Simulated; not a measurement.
## Run report: SnGe$_{4}$Si$_{3}$, band-structure calculation

SnGe$_{4}$Si$_{3}$ (P-43m, 8 atoms in the cell), computed with DFT PBE, scalar-relativistic, plane waves, PAW, no spin polarisation.

The structure was made by a generator, so it may or may not be a known phase. Figures and captions count atoms from 1; the log counts them from 0 in places.

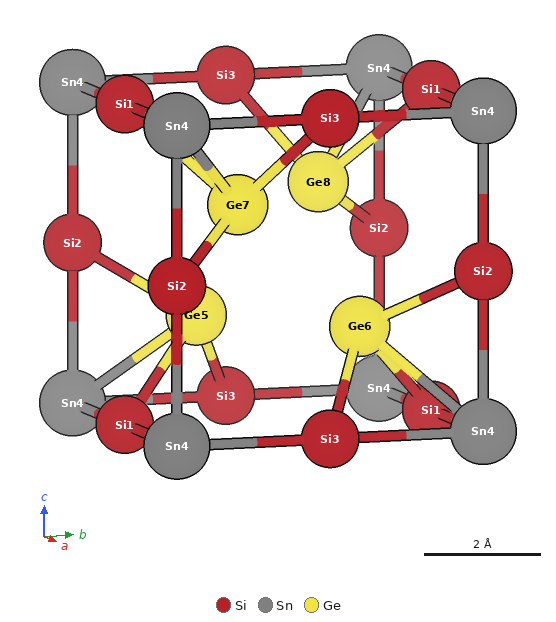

**Figure 1.** The input geometry (ball-and-stick view of the cell of the calculation, seen slightly off an axis; atoms are numbered from 1 in the order of the input). An atom can appear more than once, as a periodic image.

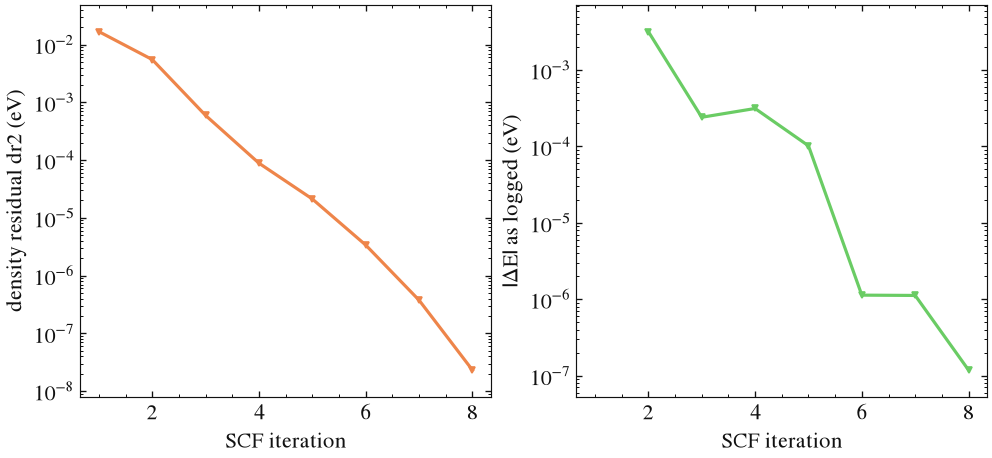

**Figure 2.** Convergence of the self-consistent field: density residual dr2 and size of the energy change against the SCF iteration. The residual falls at every step.

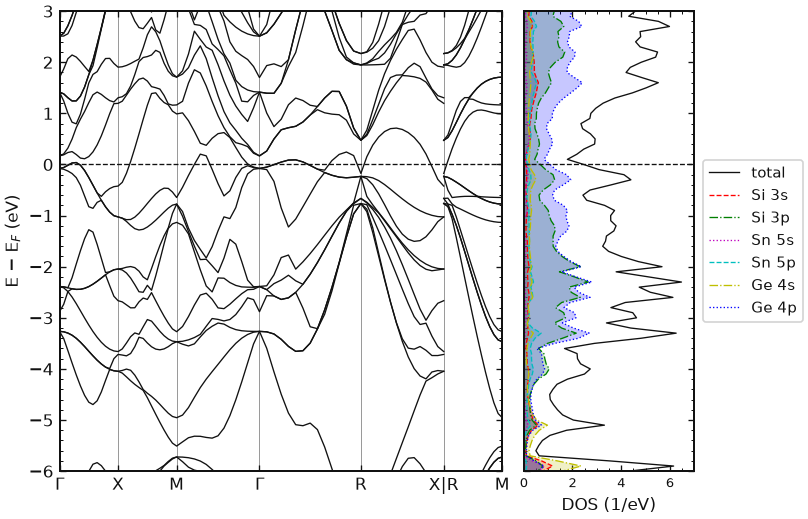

**Figure 3.** Band structure along Γ–X–M–Γ–R–X|R–M and density of states (projected on Löwdin-orthogonalised atomic shells), with energies from the Fermi level. Bands cross the Fermi level: a metal at this level of theory.

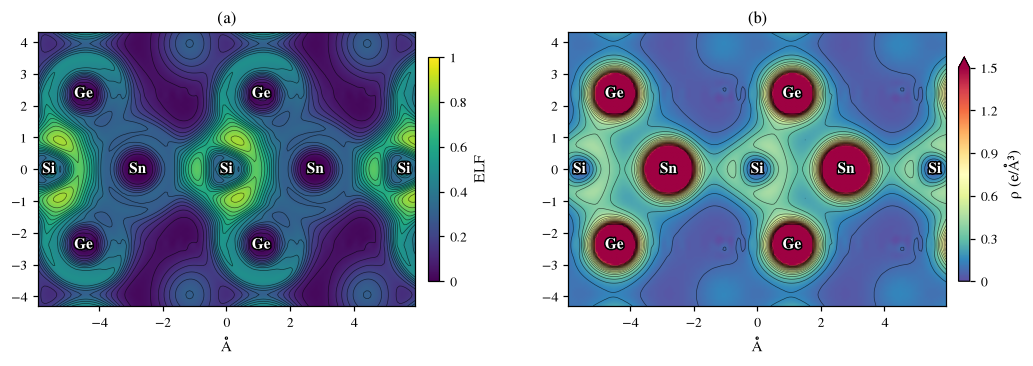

**Figure 4.** (a) ELF; (b) valence pseudo-density on the (110) plane of the conventional cell. Si–Ge (2.63 Å): ρ is about 0.37 e/Å³ halfway; the ELF is about 0.75 at the midpoint. Si–Sn (2.79 Å): the density is about 0.3 e/Å³ at the midpoint; the ELF is about 0.50 at the midpoint. Sn–Ge (2.91 Å): ρ is about 0.24 e/Å³ halfway; the ELF is about 0.30 at the midpoint; no localised pair between them. The density dies away to nearly zero in the voids. In a PAW calculation such maps are meaningful between the atoms, not at the nuclei.

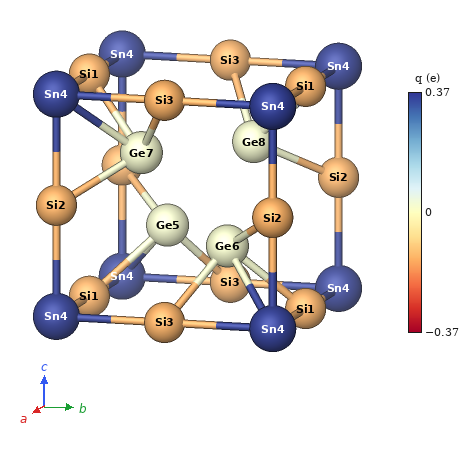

**Figure 5.** Bader charges, as the colour of each atom (ball-and-stick view of the cell of the calculation, seen slightly off an axis; atoms are numbered from 1 in the order of the input). By element: Si −0.14, Sn +0.35 and Ge +0.02 e.

These pictures come from the run below.

Input file
```yaml
crystal:
  lattice:
    - [5.5865251619, 0.0, 0.0]
    - [0.0, 5.5865251619, 0.0]
    - [0.0, 0.0, 5.5865251619]
  atoms:
    - { symbol: Si, position: [0.5, 0.0, 0.0] }
    - { symbol: Si, position: [0.0, 0.0, 0.5] }
    - { symbol: Si, position: [0.0, 0.5, 0.0] }
    - { symbol: Sn, position: [0.0, 0.0, 0.0] }
    - { symbol: Ge, position: [0.3009977901, 0.3009977901, 0.3009977901] }
    - { symbol: Ge, position: [0.6990022099, 0.6990022099, 0.3009977901] }
    - { symbol: Ge, position: [0.6990022099, 0.3009977901, 0.6990022099] }
    - { symbol: Ge, position: [0.3009977901, 0.6990022099, 0.6990022099] }
basis:
  ecutwfc: 420
kpoints:
  mp_grid: { grid: [8, 8, 8] }
  band_path:
    path:
      - [[0.0, 0.0, 0.0], [0.0, 0.5, 0.0], [0.5, 0.5, 0.0], [0.0, 0.0, 0.0], [0.5, 0.5, 0.5], [0.0, 0.5, 0.0]]
      - [[0.5, 0.5, 0.5], [0.5, 0.5, 0.0]]
    npoints: 14
hamiltonian:
  xc: pbe
scf:
  occupations: { method: gaussian, width: 0.1 }
  n_extra_bands: 20
output:
  forces: true
  stress: true
  eigenvalues: true
  populations: true
  dos: { projected: true, de: 0.02, nscf_kmesh: { grid: [10, 10, 10] } }
  bader: true
  write_density: true
  write_potential: true
  elf: true
  volumetric_format: npy
```

Launched with:
```bash
dft run input.yaml --threads 1 --pin off --max-ram 2560MiB --backend cpu --events-out ev --progress --plain --runs-dir out
```

The program's output
```
scf.n_extra_bands = 20 over 41 filled bands (N_el = 82.0): the run solves 61 bands
Engine: dft, x86_64-unknown-linux-gnu
Pseudopotentials: kind: paw
Pseudopotential: Si, paw, valence charge 4, recommended cutoff 420 eV (normal), Si.paw
Pseudopotential: Sn, paw, valence charge 14, recommended cutoff 420 eV (normal), Sn.paw
Pseudopotential: Ge, paw, valence charge 14, recommended cutoff 420 eV (normal), Ge.paw
Functional definition: PBE
  parameter kappa = 0.804
  parameter beta = 0.06672455060314922
  exchange = pbe_x(kappa = kappa, mu = beta*pi^2/3)
  correlation = pbe_c(beta = beta)
Crystal: 8 atoms, lattice volume = 174.351 Å³
Basis set: ecut = 420 eV, 3407 PW (Γ), exchange–correlation on 80×80×80 points (8 copies of the dense FFT grid, shifted against one another)
Bands: 61, of which v1, the nominal top of the filled ones, is band 41 counted from 1 (40 counted from 0)
Symmetry: 24 space group operations
Space group: P-43m (ITA 215), of the structure as read, at distance tolerance 5.6e-5 Å
k-points: 35 of 512 (time reversal used)
Non-local potential: Si, projectors of the file, l = 0: 2, l = 1: 2, l = 2: 2
Non-local potential: Sn, projectors of the file, l = 0: 2, l = 1: 2, l = 2: 2, l = 3: 2
Non-local potential: Ge, projectors of the file, l = 0: 2, l = 1: 2, l = 2: 3, l = 3: 1
PAW form: soft (Blöchl's): semilocal exchange-correlation on the pseudo side does not see the compensation charge
PAW one-centre angular grid: Si, 110 points (default); XC on 64 Gauss nodes
PAW one-centre angular grid: Sn, 590 points (default); XC on 64 Gauss nodes
PAW one-centre angular grid: Ge, 590 points (default); XC on 64 Gauss nodes
Initial density: superposition of atomic densities (neutral atoms: chi_scale 0, normalization atom), corrected by the library's trained network
Initial wavefunctions: pseudopotential atomic-orbital guess
Functional: x = pbe(κ = 0.804, μ = 0.2195149727645171), c = pbe(β = 0.06672455060314922)
SCF iter   1: F=—  HF=-25108.645447 eV  |F-HF|=—  |Δ(HF+E_count)|=         —  Δρ=2.01e-3  dr2=1.68e-2  ethr=1.77e-3  ⟨swp⟩=5.8  Hψ=8832  notcnv=0  defer=169
preconditioner: auto → Kerker (q_TF=auto, 2.406 Å⁻¹)  [metal: Δε(μ)=0.026 eV  Ē_g=21.300 eV  σ=0.100 eV  W_gap=0.15  n_scr=32 (ndim 8)  ℏωp=25.5 eV  f_vac=0.000  D(μ)=3.98/eV (n_scr^D=26)]
SCF iter   2: F=—  HF=-25108.642261 eV  |F-HF|=—  |Δ(HF+E_count)|=   3.19e-3  Δρ=1.27e-3  dr2=5.51e-3  ethr=2.05e-5  ⟨swp⟩=2.5  Hψ=3668  notcnv=0  defer=190
SCF iter   3: F=—  HF=-25108.642019 eV  |F-HF|=—  |Δ(HF+E_count)|=   2.41e-4  Δρ=5.17e-4  dr2=5.94e-4  ethr=6.71e-6  ⟨swp⟩=2.0  Hψ=3149  notcnv=0  defer=190
SCF iter   4: F=—  HF=-25108.641705 eV  |F-HF|=—  |Δ(HF+E_count)|=   3.14e-4  Δρ=2.28e-4  dr2=8.84e-5  ethr=7.25e-7  ⟨swp⟩=2.0  Hψ=3150  notcnv=0  defer=190
SCF iter   5: F=—  HF=-25108.641807 eV  |F-HF|=—  |Δ(HF+E_count)|=   1.02e-4  Δρ=8.53e-5  dr2=2.12e-5  ethr=1.08e-7  ⟨swp⟩=2.0  Hψ=2404  notcnv=0  defer=190
SCF iter   6: F=—  HF=-25108.641808 eV  |F-HF|=—  |Δ(HF+E_count)|=   1.13e-6  Δρ=4.19e-5  dr2=3.38e-6  ethr=2.59e-8  ⟨swp⟩=2.0  Hψ=3151  notcnv=0  defer=190
SCF iter   7: F=—  HF=-25108.641809 eV  |F-HF|=—  |Δ(HF+E_count)|=   1.12e-6  Δρ=1.48e-5  dr2=3.75e-7  ethr=4.12e-9  ⟨swp⟩=2.1  Hψ=3141  notcnv=0  defer=190
SCF iter   8: F=-25108.641810 eV  HF=-25108.641810 eV  |F-HF|=5.24e-10  |Δ(HF+E_count)|=   1.18e-7  Δρ=3.19e-6  dr2=2.31e-8  ethr=1.22e-10  ⟨swp⟩=15.5  Hψ=15719  notcnv=0
SCF 1 converged in 8 iterations: F = -25108.641810 eV  dr2 = 2.31e-8
  greatest PAW one-centre occupation: 0.998 electrons in one spin orbital (limit 2), on the Ge atom at site 4 (counted from 0), in its partial waves of l = 2
NSCF: frozen V_eff on 86 k-points
NSCF: frozen V_eff on 56 k-points
SCF converged after 8 iterations
Free energy (F): -25108.641810 eV
Harris-Foulkes:  -25108.641810 eV  (|F-HF|=5.24e-10)
Internal energy: -25108.621789 eV  (E = F + TS)
E sigma→0 (E₀):  -25108.631799 eV
Entropy (-TS):   -0.020021 eV (-2.503 meV/atom)
Fermi energy:    8.421160 eV
--- Per-component energies (eV) ---
  E_band       = -671.335902
  E_kinetic    = 744.770228
  E_local      = -11138.834630  (includes V_loc(G=0)·N_el)
  E_nonlocal   = 1707.752322
  E_hartree    = 5049.937581
  E_xc         = -847.997247
  E_vxc        = -491.142708  (∫ρ·V_xc dr)
  E_paw        = -13742.529113  (= ΣΔE_a)
  E_vpaw       = -1593.761534  (= ΣTr[D̂ρ^β])
  E_aug_tail   = 0.001441  (compensation charges beyond the density's cutoff)
  E_ewald      = -6881.722370
  E_smearing   = -0.020021  (= −TS)
  E_closure    = 0.000000  (closes the sum)
  Σ components = -25108.641810   (vs F -25108.641810, Δ=0.00e0)
--- Forces (eV/Å), atoms counted from 1 ---
  atom   1  Si     0.00000000    -0.00000000     0.00000000
  atom   2  Si     0.00000000    -0.00000000     0.00000000
  atom   3  Si     0.00000000     0.00000000    -0.00000000
  atom   4  Sn    -0.00000000    -0.00000000     0.00000000
  atom   5  Ge    -0.00173444    -0.00173444    -0.00173444
  atom   6  Ge     0.00173444     0.00173444    -0.00173444
  atom   7  Ge     0.00173444    -0.00173444     0.00173444
  atom   8  Ge    -0.00173444     0.00173444     0.00173444
  max |Σ_I F_I| component: 9.39e-17 eV/Å
--- Stress (GPa, compression-positive) ---
       -0.019427       0.000000      -0.000000
        0.000000      -0.019427       0.000000
       -0.000000       0.000000      -0.019427
  P = ⅓ Tr σ = -0.0194 GPa (-0.194 kbar)
--- Band table (eV; the first three rows and the last of 35) ---
  k-point 0: bands = ["-16.1205", "-16.1038", "-16.1038", "-16.1038", "-16.1035", "-16.1035", "-16.0861", "-16.0861", "-16.0861", "-16.0709", "-16.0709", "-16.0709", "-16.0533", "-16.0533", "-16.0533", "-16.0491", "-16.0491", "-16.0421", "-16.0421", "-16.0421", "-13.3770", "-13.3770", "-13.3422", "-13.3422", "-13.3422", "-3.9944", "0.0568", "0.0568", "0.0568", "0.7939", "0.8995", "0.8995", "5.1558", "5.1558", "5.1558", "5.5397", "6.0338", "6.0338", "6.0338", "8.3435", "8.3435", "8.3435", "8.5888", "8.5888", "9.8369", "9.8369", "9.8369", "10.1217", "10.9309", "10.9309", "10.9309", "14.8978", "16.3793", "16.3793", "16.5340", "16.5340", "16.5340", "17.2352", "17.2352", "17.2352", "19.0216"]
  k-point 1: bands = ["-16.1205", "-16.1043", "-16.1038", "-16.1038", "-16.1032", "-16.1031", "-16.0861", "-16.0861", "-16.0860", "-16.0712", "-16.0709", "-16.0709", "-16.0537", "-16.0532", "-16.0532", "-16.0489", "-16.0488", "-16.0424", "-16.0423", "-16.0423", "-13.3770", "-13.3766", "-13.3423", "-13.3423", "-13.3422", "-3.9302", "-0.5683", "0.0768", "0.0768", "0.8976", "0.9251", "1.5481", "4.4196", "5.0534", "5.0534", "5.7654", "5.9821", "5.9821", "6.3395", "8.2098", "8.4615", "8.4615", "8.6536", "9.0237", "9.2120", "9.6545", "9.6545", "10.5517", "11.2613", "11.4514", "11.4514", "14.9373", "15.2536", "16.2887", "16.4416", "16.4416", "16.9737", "16.9956", "16.9956", "17.1015", "18.3801"]
  k-point 2: bands = ["-16.1204", "-16.1048", "-16.1037", "-16.1037", "-16.1028", "-16.1019", "-16.0862", "-16.0862", "-16.0858", "-16.0721", "-16.0710", "-16.0710", "-16.0544", "-16.0527", "-16.0527", "-16.0484", "-16.0482", "-16.0433", "-16.0427", "-16.0427", "-13.3770", "-13.3755", "-13.3424", "-13.3424", "-13.3422", "-3.7428", "-1.3683", "0.1269", "0.1269", "0.9903", "1.0943", "2.4175", "3.7702", "4.7672", "4.7672", "5.2806", "6.0318", "6.0318", "7.1451", "7.5955", "8.1661", "8.1661", "8.5763", "9.6306", "10.0160", "10.1779", "10.1779", "10.2414", "12.1748", "12.3476", "12.3476", "13.5211", "15.4652", "15.6691", "15.6691", "15.9548", "16.1485", "16.6961", "16.6961", "16.8919", "17.4854"]
  k-point 34: bands = ["-16.1183", "-16.1048", "-16.1048", "-16.1048", "-16.1004", "-16.1004", "-16.0876", "-16.0876", "-16.0876", "-16.0705", "-16.0705", "-16.0705", "-16.0523", "-16.0523", "-16.0523", "-16.0473", "-16.0473", "-16.0473", "-16.0437", "-16.0437", "-13.3724", "-13.3724", "-13.3431", "-13.3431", "-13.3431", "-1.8652", "-1.4015", "-1.4015", "-1.4015", "0.5287", "1.3609", "1.3609", "1.3609", "7.6568", "7.6568", "7.6568", "7.7571", "7.7571", "8.1877", "8.1877", "8.1877", "8.2450", "8.8943", "8.8943", "8.8943", "10.3688", "10.3688", "10.3688", "10.5911", "10.5911", "12.3294", "12.3294", "12.3294", "13.0236", "15.5434", "15.5434", "15.5434", "17.0031", "17.0031", "17.0031", "18.3346"]
--- Löwdin populations: 8 sites ---
  site symbol       q [e]
     0     Si      4.0019
     1     Si      4.0019
     2     Si      4.0019
     3     Sn     13.5387
     4     Ge     14.0374
     5     Ge     14.0374
     6     Ge     14.0374
     7     Ge     14.0374
  spilling = 0.003732 (of n_electrons = 82.000000)
--- Bader charges: 8 sites ---
  site symbol  charge [e]  shift [e]
     0     Si     -0.1408     0.0019
     1     Si     -0.1408     0.0019
     2     Si     -0.1408     0.0019
     3     Sn      0.3531     0.0003
     4     Ge      0.0174     0.0014
     5     Ge      0.0174     0.0014
     6     Ge      0.0173     0.0014
     7     Ge      0.0174     0.0014
  estimated error of the sums over rays = 2.9e-4 e
```

File bader_charges.tsv
```
# site	symbol	x_ang	y_ang	z_ang	partial_charge_e	electrons	volume_ang3	relative_density_drop	shared_charge_e	partial_wave_shift_e
# quadrature_error_electrons = 2.9e-4
0	Si	2.7933	0.0000	0.0000	-0.14081	14.14081	20.92	-	-0.14081	0.00192
1	Si	0.0000	0.0000	2.7933	-0.14084	14.14084	20.92	-	-0.14084	0.00192
2	Si	0.0000	2.7933	0.0000	-0.14082	14.14082	20.92	-	-0.14082	0.00192
3	Sn	0.0000	0.0000	0.0000	0.35305	49.64695	20.39	-	0.35305	0.00031
4	Ge	1.6815	1.6815	1.6815	0.01736	31.98264	22.80	-	0.01736	0.00136
5	Ge	3.9050	3.9050	1.6815	0.01736	31.98264	22.80	-	0.01736	0.00136
6	Ge	3.9050	1.6815	3.9050	0.01735	31.98265	22.80	-	0.01735	0.00136
7	Ge	1.6815	3.9050	3.9050	0.01736	31.98264	22.80	-	0.01736	0.00136
```

File populations.tsv
```
# site	symbol	l	j	q
# orbitals = lowdin
# n_electrons = 82.000000
# spilling = 0.003732
0	Si	0_3S	-	1.363454
0	Si	1_3P	-	2.638490
1	Si	0_3S	-	1.363454
1	Si	1_3P	-	2.638490
2	Si	0_3S	-	1.363454
2	Si	1_3P	-	2.638490
3	Sn	0_5S	-	1.377103
3	Sn	1_5P	-	2.173929
3	Sn	2_4D	-	9.987641
4	Ge	0_4S	-	1.633668
4	Ge	1_4P	-	2.405628
4	Ge	2_3D	-	9.998076
5	Ge	0_4S	-	1.633668
5	Ge	1_4P	-	2.405628
5	Ge	2_3D	-	9.998076
6	Ge	0_4S	-	1.633668
6	Ge	1_4P	-	2.405628
6	Ge	2_3D	-	9.998076
7	Ge	0_4S	-	1.633668
7	Ge	1_4P	-	2.405628
7	Ge	2_3D	-	9.998076
```

Key numbers

```csv
quantity,value
outcome,converged
space group (tolerance 0.01 Å),P-43m (215)
electrons treated,82
free energy,−25108.6418 eV
Fermi energy,8.421 eV
gap on the k-point mesh,none (metallic)
pressure,−0.02 GPa
largest force (length of the vector),0.003 eV/Å
hardware,"1 thread of AMD EPYC (Zen 5), 16 GiB of memory available, shared host"
wall time,77 s
peak memory,0.87 GiB
```
